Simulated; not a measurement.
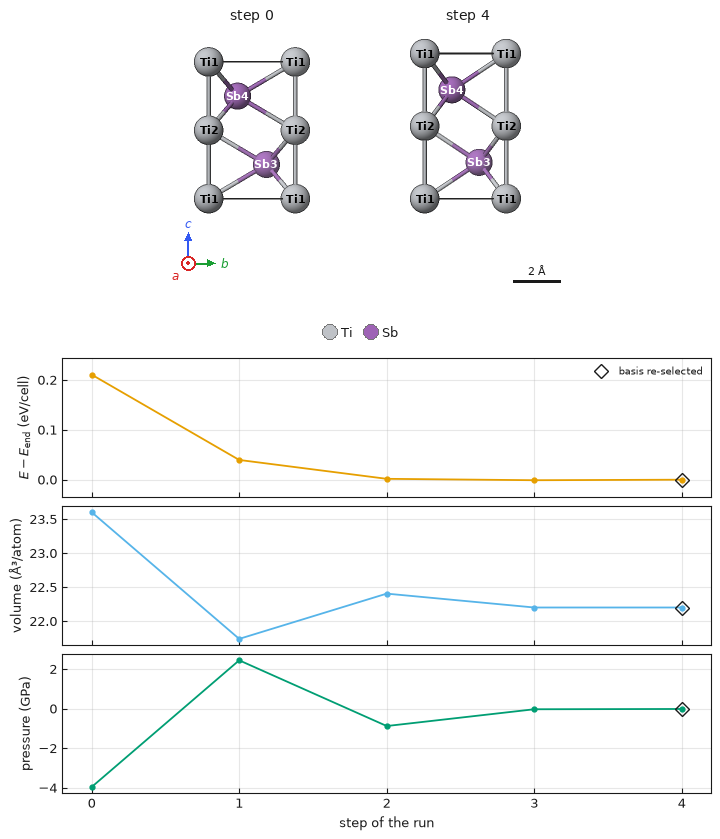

First and last geometry of a relaxation of crystalline TiSb (a generated structure, set up in P6_3/mmc), with the history of the run. Style: ball-and-stick. Shown: the cell of the calculation, along the a axis.

Case: Mn → Ti on all its sites, cell and atoms relaxed.

Computed with DFT PBE, scalar-relativistic, plane waves, PAW.

Input
```yaml
crystal:
  lattice:
    - [4.305141666, 0.0, 0.0]
    - [-2.152570833, 3.7283620497, 0.0]
    - [0.0, 0.0, 5.8818928463]
  atoms:
    - { symbol: Ti, position: [0.0, 0.0, 0.0] }
    - { symbol: Ti, position: [0.0, 0.0, 0.5] }
    - { symbol: Sb, position: [0.3333333333, 0.6666666667, 0.25] }
    - { symbol: Sb, position: [0.6666666667, 0.3333333333, 0.75] }
basis:
  ecutwfc: 420
kpoints:
  mp_grid: { grid: [12, 12, 8] }
hamiltonian:
  xc: pbe
scf:
  occupations: { method: gaussian, width: 0.1 }
output:
  forces: true
  stress: true
  eigenvalues: true
relax:
  adjacent_minimum: "off"
  f_tol: 0.01
  max_steps: 60
  cell: { stress_tol: 0.1 }
```

Command:
```bash
dft run input.yaml --threads 1 --pin off --max-ram 2560MiB --backend cpu --events-out ev --progress --plain --runs-dir out
```

Read the history and describe the run.

Answer. It converged. The energy falls by 0.211 eV per cell of the calculation in 3 accepted moves (4 points after the start). All forces vanish by symmetry, so only the cell relaxes. The pressure goes from −3.96 to −0.01 GPa. At 1 point the geometry stayed and the basis and grid were re-selected for the new cell (energy shift of 1.0 meV per cell of the calculation at most each time). The atoms keep their places relative to the cell (all moves are under 0.005 Å). The volume changes by −5.9 %, with a = b 4.305 → 4.053 Å (−5.9 %), c 5.882 → 6.242 Å (+6.1 %). Near-neighbour distances that change, for instance: Ti1–Ti2 2.941 → 3.121 Å, Ti1–Sb3 2.888 → 2.813 Å. Among the angles between lasting bonds that change: Ti1–Sb3–Ti2 61.2° → 67.4°, Ti1–Sb3–Ti1 96.4° → 92.2°. The space group stays P6_3/mmc (No. 194).

The PBE cell relaxation behind this (4 atoms in its input) took 44 s on one thread of Intel Xeon 6975P-C (Granite Rapids), with a peak memory of 0.56 GiB. The host was shared with other jobs. The program was a development build.
